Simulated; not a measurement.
System: GaAs, space group P6_3mc (No. 186).

The given structure:
```
CELL_PARAMETERS angstrom
3.99359 0.00000 0.00000
-1.99680 3.45855 0.00000
0.00000 0.00000 6.58611
ATOMIC_POSITIONS crystal
Ga 0.33333 0.66667 0.99998
Ga 0.66667 0.33333 0.49998
As 0.33333 0.66667 0.37402
As 0.66667 0.33333 0.87402
```

Calculation: volume and cell lengths of one structure relaxed by several density functionals; plane waves with PAW datasets, Γ-centred k mesh. All runs: no spin polarisation.

```json
{"setting": "occupations", "value": "Gaussian"}
{"setting": "smearing width", "value": "0.02 eV"}
```

The space group named is that of the starting cell.

Predict the volume by functional. The cases: LDA; PBE; PBE+D3(BJ).

LDA gives 21.97 Å³/atom, PBE+D3(BJ) 22.84 Å³/atom and PBE 23.69 Å³/atom.

```
functional  volume (Å³/atom)  gap on the k mesh (eV)
       LDA             21.97                   0.495
       PBE             23.69                   0.177
PBE+D3(BJ)             22.84                   0.433
```

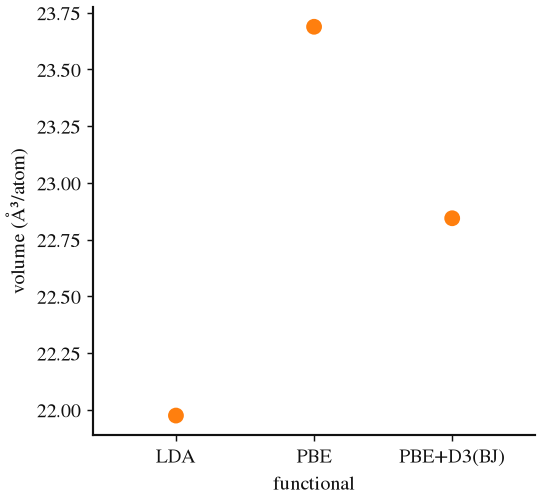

Keep in mind: a crossing between the sampled k points may be missed.

Cost: 3 of the runs behind this (inputs of 4 atoms) took 79 s to 2 min of wall time each, on one thread of Arm Neoverse V1 or Intel Xeon Platinum 8259CL (Skylake/Cascade Lake). The hosts were shared with other jobs. The program was a development build.
